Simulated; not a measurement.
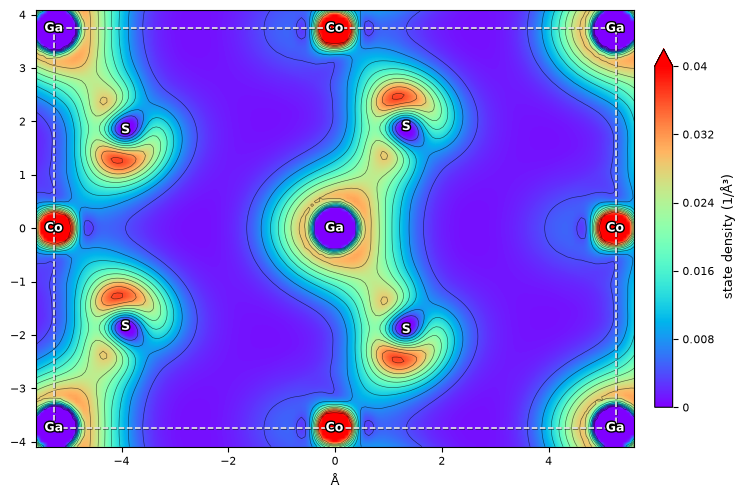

Figure. Ga₂CoS₄. Density of the Kohn–Sham states from −7.2 to −4.8 eV about the valence-band maximum (the lower third of the upper valence band), scaled to one electron a cell: a map on the (110) plane of the conventional cell.

Space group I-4; spin-polarised. Net moment 3.0 μB in the 7-atom cell of the calculation; other magnetic orders weren't tried. The cell comes from a database of computed structures, not from a measurement.

Level of theory: DFT PBE, scalar-relativistic, plane waves, PAW.

Core electrons are frozen (PAW), so the fields are smoothed inside the atomic spheres.

Q: Which atoms and orbitals make up these states?

A: Löwdin projections on the PAW files' atomic orbitals give S 3p (50 %) and Ga 4s (30 %). In space (atomic cells sized by Bader volumes) the density divides as S about 65 %, Ga about 25 % and Co little. Up and down spins contribute about equally.

Of two timed runs behind this (inputs of 7 atoms), the shorter took 40 s of wall time and the longer 2.1 min, on 2 threads of Arm Neoverse N1. The hosts were shared, so the times are rough. The program was a development build.
